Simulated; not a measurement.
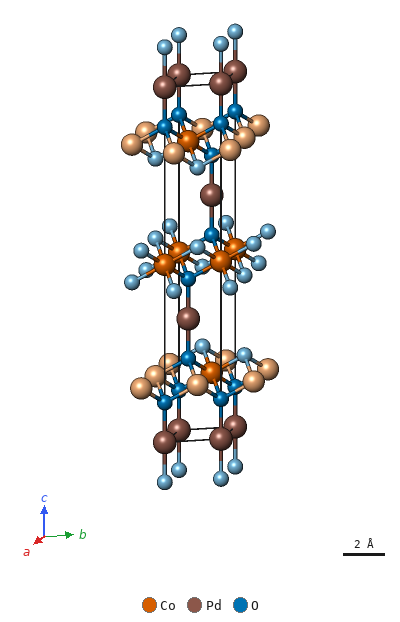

*The structure (ball-and-stick view of the cell of the calculation, set on other vectors, seen slightly off an axis; neighbours outside the cell are drawn fainter). An atom can appear more than once, as a periodic image.*

# Single-point calculation of CoPdO$_{2}$

System: CoPdO$_{2}$ (12 atoms in the cell).
Method: DFT PBE+U, scalar-relativistic, plane waves, PAW, Ueff = 3.32 eV on Co d, no spin polarisation.

The structure derives from an entry of the Crystallography Open Database. It belongs to a series of runs on one base structure; here: the relaxed cell repeated 3 times.

### Log
```
Co: projections on atomic orbitals take those of the free atom [Ne] 3s2 3p6 3d7 4s2, of charge +0.00 (hamiltonian.pseudopotentials.projection_atoms); the dataset's partial waves leave at most 1.4e-6 of an orbital's norm unspanned inside its sphere
Pd: projections on atomic orbitals take those of the free atom [Ar 3d10] 4s2 4p6 4d10, of charge +0.00 (hamiltonian.pseudopotentials.projection_atoms); the dataset's partial waves leave at most 1.0e-5 of an orbital's norm unspanned inside its sphere
O: projections on atomic orbitals take those of the free atom [He] 2s2 2p4, of charge +0.00 (hamiltonian.pseudopotentials.projection_atoms); the dataset's partial waves leave at most 1.9e-8 of an orbital's norm unspanned inside its sphere
Engine: dft, x86_64-unknown-linux-gnu
Pseudopotentials: kind: paw
Pseudopotential: Co, paw, valence charge 17, recommended cutoff 420 eV (normal), Co.paw
Pseudopotential: Pd, paw, valence charge 18, recommended cutoff 420 eV (normal), Pd.paw
Pseudopotential: O, paw, valence charge 6, recommended cutoff 420 eV (normal), O.paw
Functional definition: PBE
  parameter kappa = 0.804
  parameter beta = 0.06672455060314922
  exchange = pbe_x(kappa = kappa, mu = beta*pi^2/3)
  correlation = pbe_c(beta = beta)
Crystal: 12 atoms, lattice volume = 126.872 Å³
Basis set: ecut = 420 eV, 2471 PW (Γ), exchange–correlation on 40×40×240 points (8 copies of the dense FFT grid, shifted against one another)
Bands: 85, of which v1, the nominal top of the filled ones, is band 71 counted from 1 (70 counted from 0)
Symmetry: 36 space group operations
Space group: R-3m (ITA 166), of the structure as read, at distance tolerance 5.0e-5 Å
k-points: 110 of 1083
Non-local potential: Co, projectors of the file, l = 0: 3, l = 1: 2, l = 2: 3, l = 3: 1
Non-local potential: Pd, projectors of the file, l = 0: 2, l = 1: 2, l = 2: 2, l = 3: 1
Non-local potential: O, projectors of the file, l = 0: 2, l = 1: 2, l = 2: 1
PAW form: soft (Blöchl's): semilocal exchange-correlation on the pseudo side does not see the compensation charge
PAW one-centre angular grid: Co, 590 points (default); XC on 64 Gauss nodes
PAW one-centre angular grid: Pd, 590 points (default); XC on 64 Gauss nodes
PAW one-centre angular grid: O, 110 points (default); XC on 64 Gauss nodes
Initial density: superposition of atomic densities (chi_scale 0.1, normalization cell, long waves of neutral atoms under a Hubbard term (reshape's long-wave potential 0.32 eV rms, cloud 2.05 Å wide))
Initial wavefunctions: pseudopotential atomic-orbital guess
Functional: x = pbe(κ = 0.804, μ = 0.2195149727645171), c = pbe(β = 0.06672455060314922)
SCF iter   1: F=—  HF=-39727.536443 eV  |F-HF|=—  |Δ(HF+E_count)|=         —  Δρ=6.14e-1  dr2=7.72e2  ethr=3.10e-3  ⟨swp⟩=5.4  Hψ=31421  notcnv=0  defer=47
preconditioner: auto → Kerker (q_TF=auto, 2.777 Å⁻¹)  [metal: Δε(μ)=0.015 eV  Ē_g=10.792 eV  σ=0.150 eV  W_gap=0.06  n_scr=56 (ndim 8)  ℏωp=31.8 eV  f_vac=0.000  D(μ)=6.87/eV (n_scr^D=82)]
SCF iter   2: F=—  HF=-39763.328357 eV  |F-HF|=—  |Δ(HF+E_count)|=    3.58e1  Δρ=8.57e-1  dr2=8.05e2  ethr=3.10e-3  ⟨swp⟩=5.2  Hψ=28510  notcnv=0  defer=467
SCF iter   3: F=—  HF=-39702.628581 eV  |F-HF|=—  |Δ(HF+E_count)|=    6.07e1  Δρ=3.57e-1  dr2=1.31e2  ethr=3.10e-3  ⟨swp⟩=4.0  Hψ=22411  notcnv=0  defer=410
SCF iter   4: F=—  HF=-39690.252969 eV  |F-HF|=—  |Δ(HF+E_count)|=    1.24e1  Δρ=8.26e-2  dr2=2.96e0  ethr=3.10e-3  ⟨swp⟩=3.0  Hψ=20669  notcnv=0  defer=461
SCF iter   5: F=—  HF=-39692.665350 eV  |F-HF|=—  |Δ(HF+E_count)|=    2.41e0  Δρ=1.01e-1  dr2=9.27e0  ethr=2.10e-3  ⟨swp⟩=2.1  Hψ=16060  notcnv=0  defer=461
SCF iter   6: F=—  HF=-39691.434081 eV  |F-HF|=—  |Δ(HF+E_count)|=    1.23e0  Δρ=3.24e-2  dr2=7.79e-1  ethr=2.10e-3  ⟨swp⟩=2.2  Hψ=19366  notcnv=0  defer=467
SCF iter   7: F=—  HF=-39691.580108 eV  |F-HF|=—  |Δ(HF+E_count)|=   1.46e-1  Δρ=1.06e-2  dr2=1.22e-1  ethr=5.53e-4  ⟨swp⟩=2.0  Hψ=13508  notcnv=0  defer=461
SCF iter   8: F=—  HF=-39691.574877 eV  |F-HF|=—  |Δ(HF+E_count)|=   5.23e-3  Δρ=3.83e-3  dr2=1.33e-2  ethr=8.65e-5  ⟨swp⟩=1.9  Hψ=11646  notcnv=0  defer=461
SCF iter   9: F=—  HF=-39691.573654 eV  |F-HF|=—  |Δ(HF+E_count)|=   1.22e-3  Δρ=1.27e-3  dr2=1.84e-3  ethr=9.43e-6  ⟨swp⟩=2.1  Hψ=11357  notcnv=0  defer=461
SCF iter  10: F=—  HF=-39691.573894 eV  |F-HF|=—  |Δ(HF+E_count)|=   2.40e-4  Δρ=1.79e-3  dr2=4.20e-3  ethr=1.30e-6  ⟨swp⟩=2.0  Hψ=16576  notcnv=0  defer=461
SCF iter  11: F=—  HF=-39691.573516 eV  |F-HF|=—  |Δ(HF+E_count)|=   3.79e-4  Δρ=8.27e-4  dr2=1.17e-3  ethr=1.30e-6  ⟨swp⟩=1.3  Hψ=8945  notcnv=0  defer=461
SCF iter  12: F=—  HF=-39691.573386 eV  |F-HF|=—  |Δ(HF+E_count)|=   1.30e-4  Δρ=1.45e-4  dr2=3.49e-5  ethr=8.27e-7  ⟨swp⟩=1.0  Hψ=8889  notcnv=0  defer=461
SCF iter  13: F=—  HF=-39691.573321 eV  |F-HF|=—  |Δ(HF+E_count)|=   6.45e-5  Δρ=4.46e-5  dr2=5.30e-6  ethr=2.48e-8  ⟨swp⟩=2.5  Hψ=12467  notcnv=0  defer=461
SCF iter  14: F=—  HF=-39691.573321 eV  |F-HF|=—  |Δ(HF+E_count)|=   4.01e-7  Δρ=2.68e-5  dr2=9.05e-7  ethr=3.76e-9  ⟨swp⟩=2.4  Hψ=12721  notcnv=0  defer=461
SCF iter  15: F=-39691.573321 eV  HF=-39691.573321 eV  |F-HF|=3.92e-9  |Δ(HF+E_count)|=   2.05e-9  Δρ=4.83e-6  dr2=2.42e-8  ethr=7.09e-11  ⟨swp⟩=14.0  Hψ=68568  notcnv=0
SCF 1 converged in 15 iterations: F = -39691.573321 eV  dr2 = 2.42e-8
  greatest PAW one-centre occupation: 1.000 electrons in one spin orbital (limit 2), on the Co atom at site 2 (counted from 0), in its partial waves of l = 0
```

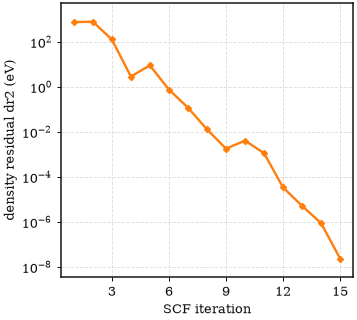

*Convergence of the self-consistent field: density residual dr2 against the SCF iteration.*

The residual falls unevenly and jumps up by a factor of two or more 2 times on the way down.

```
SCF converged after 15 iterations
Free energy (F): -39691.573321 eV
Harris-Foulkes:  -39691.573321 eV  (|F-HF|=3.92e-9)
Internal energy: -39691.549681 eV  (E = F + TS)
E sigma→0 (E₀):  -39691.561501 eV
Entropy (-TS):   -0.023639 eV (-1.970 meV/atom)
Fermi energy:    14.223468 eV
--- Per-component energies (eV) ---
  E_band       = -1571.419068
  E_kinetic    = 3933.554592
  E_local      = -18257.060211  (includes V_loc(G=0)·N_el)
  E_nonlocal   = 2304.175333
  E_hartree    = 7462.270665
  E_xc         = -1417.689083
  E_vxc        = -1805.023280  (∫ρ·V_xc dr)
  E_hubbard    = 4.984246  (on-site DFT+U / exact-exchange correction)
  E_vhub       = -26.709045  (the Hubbard potential's part of the band-sum identity)
  E_paw        = -16733.588696  (= ΣΔE_a)
  E_vpaw       = -2644.918985  (= ΣTr[D̂ρ^β])
  E_aug_tail   = 0.014979  (compensation charges beyond the density's cutoff)
  E_ewald      = -16988.211505
  E_smearing   = -0.023639  (= −TS)
  E_closure    = -0.000000  (closes the sum)
  Σ components = -39691.573321   (vs F -39691.573321, Δ=0.00e0)
--- Forces (eV/Å), atoms counted from 1 ---
  atom   1  Co    -0.00000000    -0.00000000     0.00000000
  atom   2  Co    -0.00000000     0.00000000     0.00000000
  atom   3  Co    -0.00000000     0.00000000     0.00000000
  atom   4  Pd    -0.00000000    -0.00000000     0.00000000
  atom   5  Pd     0.00000000    -0.00000000     0.00000000
  atom   6  Pd     0.00000000    -0.00000000    -0.00000000
  atom   7  O     -0.00000000    -0.00000000     0.00524229
  atom   8  O     -0.00000000    -0.00000000     0.00524229
  atom   9  O     -0.00000000    -0.00000000     0.00524229
  atom  10  O      0.00000000     0.00000000    -0.00524229
  atom  11  O      0.00000000     0.00000000    -0.00524229
  atom  12  O      0.00000000     0.00000000    -0.00524229
  max |Σ_I F_I| component: 7.40e-17 eV/Å
--- Stress (GPa, compression-positive) ---
       -0.018538      -0.000000       0.000000
       -0.000000      -0.018538      -0.000000
        0.000000      -0.000000       0.116971
  P = ⅓ Tr σ = 0.0266 GPa (0.266 kbar)
--- Band table (eV; the first three rows and the last of 110) ---
  k-point 0: bands = ["-81.2028", "-81.2027", "-81.2027", "-70.2778", "-70.2777", "-70.2777", "-44.4934", "-44.4934", "-44.4934", "-44.4934", "-44.4934", "-44.4934", "-44.4078", "-44.4078", "-44.4078", "-36.3821", "-36.3821", "-36.3820", "-35.7041", "-35.7041", "-35.7041", "-35.7041", "-35.7041", "-35.7041", "-6.4340", "-6.3165", "-6.3165", "-4.7769", "-4.7769", "-4.5858", "5.6720", "6.3828", "6.3828", "8.3499", "8.3499", "8.4266", "8.4266", "8.4266", "8.4266", "9.0725", "9.0725", "9.2076", "9.3613", "9.3613", "10.5468", "11.0367", "11.0367", "11.0367", "11.0367", "11.3021", "11.3021", "11.4009", "11.4009", "11.4009", "11.4009", "11.6236", "11.6236", "11.6907", "11.6907", "11.6907", "11.6907", "11.7045", "11.7045", "12.0282", "12.4645", "12.4645", "12.7067", "12.7067", "13.3141", "13.3141", "13.3141", "13.3141", "16.3203", "16.3203", "16.3203", "16.3203", "16.5134", "16.5134", "17.1137", "17.9031", "17.9031", "19.9940", "19.9940", "20.6596", "23.4286"]
  k-point 1: bands = ["-81.2028", "-81.2028", "-81.2027", "-70.2777", "-70.2777", "-70.2776", "-44.4934", "-44.4934", "-44.4934", "-44.4934", "-44.4934", "-44.4934", "-44.4078", "-44.4078", "-44.4078", "-36.3821", "-36.3821", "-36.3820", "-35.7042", "-35.7042", "-35.7041", "-35.7041", "-35.7041", "-35.7041", "-6.4171", "-6.3722", "-6.2768", "-4.8377", "-4.6885", "-4.6143", "5.7633", "6.0203", "6.7016", "8.3612", "8.3612", "8.3908", "8.3908", "8.4510", "8.4510", "8.7003", "9.2076", "9.2100", "9.3037", "9.7987", "10.3119", "10.9354", "10.9354", "11.1920", "11.1920", "11.2857", "11.2857", "11.3985", "11.3985", "11.4268", "11.4268", "11.5354", "11.5354", "11.6845", "11.6845", "11.6996", "11.6996", "11.7056", "11.7056", "12.1438", "12.3345", "12.5213", "12.8248", "12.8248", "13.0730", "13.0730", "13.4603", "13.4603", "16.2560", "16.2560", "16.4112", "16.4112", "16.4854", "16.4854", "17.2091", "17.4863", "18.3229", "19.5717", "20.3846", "20.6002", "23.3790"]
  k-point 2: bands = ["-81.2026", "-81.2026", "-81.2026", "-70.2772", "-70.2771", "-70.2771", "-44.4952", "-44.4952", "-44.4952", "-44.4939", "-44.4939", "-44.4939", "-44.4075", "-44.4075", "-44.4075", "-36.3814", "-36.3814", "-36.3814", "-35.7095", "-35.7095", "-35.7095", "-35.7055", "-35.7055", "-35.7055", "-6.4032", "-6.2855", "-6.2855", "-4.7721", "-4.7720", "-4.5820", "5.7081", "6.4156", "6.4167", "8.2572", "8.2582", "8.2602", "8.3723", "8.4496", "8.4518", "9.1454", "9.1456", "9.2595", "9.5276", "9.5285", "10.6349", "10.7636", "10.8490", "10.8493", "10.9420", "11.1025", "11.1365", "11.3937", "11.4169", "11.5736", "11.6024", "11.6568", "11.6569", "11.6651", "11.6856", "11.7344", "11.7376", "11.7406", "11.7612", "12.0515", "12.4581", "12.4602", "12.6802", "12.7179", "13.2209", "13.2463", "13.3520", "13.3752", "16.2131", "16.2699", "16.2827", "16.3343", "16.4383", "16.4976", "17.1639", "17.9443", "17.9526", "20.1173", "20.1236", "20.8035", "23.5451"]
  k-point 109: bands = ["-81.1961", "-81.1961", "-81.1960", "-70.2552", "-70.2552", "-70.2552", "-44.5412", "-44.5412", "-44.5412", "-44.5345", "-44.5345", "-44.5345", "-44.3968", "-44.3968", "-44.3968", "-36.3554", "-36.3554", "-36.3554", "-35.8525", "-35.8525", "-35.8525", "-35.8322", "-35.8322", "-35.8322", "-4.8325", "-4.8207", "-4.7934", "-4.6369", "-4.6080", "-4.5953", "6.9325", "6.9333", "6.9731", "7.2783", "7.3207", "7.3706", "7.8235", "7.8423", "7.9548", "8.3022", "8.3427", "8.3687", "9.2653", "9.3026", "9.3301", "9.4869", "9.4906", "9.5548", "11.3165", "11.3240", "11.3273", "11.4893", "11.5162", "11.5636", "11.6907", "11.7088", "11.7878", "11.8183", "11.8307", "11.9627", "12.0380", "12.0774", "12.0853", "12.3833", "12.3983", "12.4438", "12.5558", "12.5567", "12.6089", "14.5906", "14.5964", "14.6041", "15.8615", "15.8637", "15.8751", "16.0750", "16.1018", "16.1699", "21.0609", "21.1254", "21.1600", "22.3496", "22.3563", "22.3741", "24.4917"]
Occupation matrices written to [file]
```

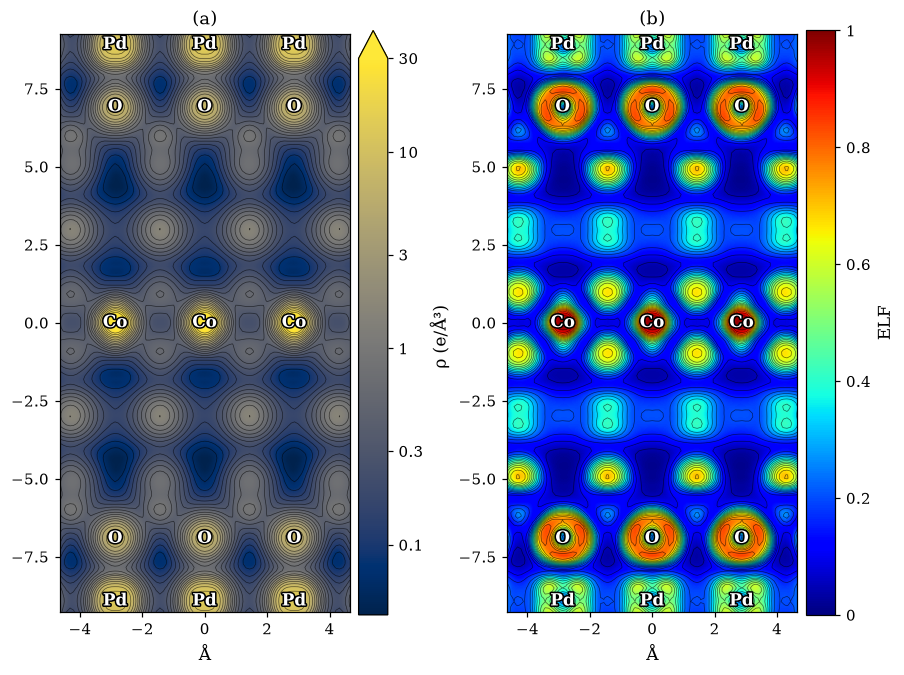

*(a) valence charge density (pseudo); (b) ELF on the (100) plane of the conventional cell.*

The section cuts through Co, Pd and O sites. Pd–O (2.00 Å): ρ at the midpoint is about 0.76 e/Å³; the ELF is about 0.15 at the midpoint (no shared pair; the contact is polar). Away from the nuclei the density in this plane falls to 0.04 e/Å³ at its lowest. The strong features right at Co and Pd lie inside the PAW spheres (semicore, d or f shells) and say nothing about bonding. The plotted fields are those of the smooth pseudo-waves, so they aren't physical inside the PAW spheres.

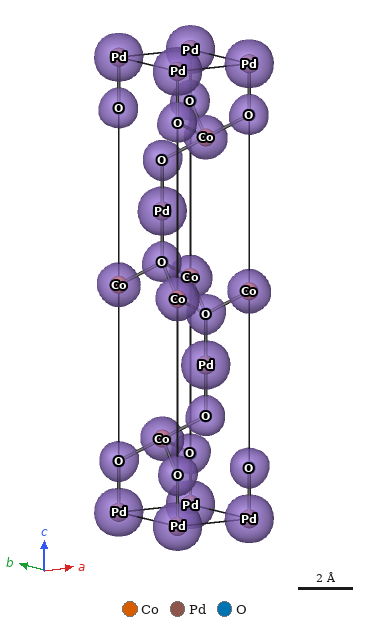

*Isosurface of the valence pseudo-density at 1 e/Å³ (purple), seen at an oblique angle. Sticks mark near contacts. The outline is the cell set on symmetry axes.*

At this value the density breaks into separate islands; it holds about 80 % of the electrons treated as valence (semicore included). It is pinched off along the Co–O (1.92 Å) and Pd–O (2.00 Å) contacts. On the grid the lowest density along these lines, outside the cores, is 0.69 e/Å³ (Co–O, 1.92 Å) and 0.75 e/Å³ (Pd–O, 2.00 Å).

This output came from the following input.

### The input
```yaml
crystal:
  lattice:
    - [-1.4330852831, -2.4821765219, 0.0]
    - [1.4330852831, -2.4821765219, 0.0]
    - [0.0, 0.0, 17.8332604672]
  atoms:
    - { symbol: Co, position: [1.0, 1.0, 0.5] }
    - { symbol: Co, position: [0.3333333333, 0.3333333333, 0.8333333333] }
    - { symbol: Co, position: [0.6666666667, 0.6666666667, 0.1666666667] }
    - { symbol: Pd, position: [0.3333333333, 0.3333333333, 0.3333333333] }
    - { symbol: Pd, position: [0.6666666667, 0.6666666667, 0.6666666667] }
    - { symbol: Pd, position: [1.0, 0.0, 0.0] }
    - { symbol: O, position: [1.0, 1.0, 0.1122911703] }
    - { symbol: O, position: [0.3333333333, 0.3333333333, 0.4456245037] }
    - { symbol: O, position: [0.6666666667, 0.6666666667, 0.778957837] }
    - { symbol: O, position: [1.0, 1.0, 0.8877088297] }
    - { symbol: O, position: [0.3333333333, 0.3333333333, 0.221042163] }
    - { symbol: O, position: [0.6666666667, 0.6666666667, 0.5543754963] }
basis:
  ecutwfc: 420
kpoints:
  mp_grid: { grid: [19, 19, 3] }
hamiltonian:
  xc: pbe
  hubbard: { sites: [{ species: Co, l: d, u_eff: 3.32 }] }
scf:
  occupations: { method: gaussian, width: 0.15 }
output:
  forces: true
  stress: true
  eigenvalues: true
  write_density: true
  write_potential: true
  elf: true
  volumetric_format: npy
```

Launch command:
```bash
dft run input.yaml --threads 2 --pin off --max-ram 5120MiB --backend cpu --events-out ev --progress --plain --runs-dir out
```

### Results in brief

| quantity | value |
| --- | --- |
| outcome | converged |
| space group (tolerance 0.01 Å) | R-3m (166) |
| electrons treated | 141 |
| free energy | −39691.5733 eV |
| Fermi energy | 14.223 eV |
| gap on the k-point mesh | none (metallic) |
| pressure | 0.03 GPa |
| largest force (length of the vector) | 0.005 eV/Å |
| hardware | 2 threads of AMD EPYC (Zen 3), 32 GiB of memory available, shared host |
| wall time | 1.9 min (CPU time 3.6 min) |
| peak memory | 1.6 GiB |

The run has no spin polarisation, so a magnetic state may lie lower.
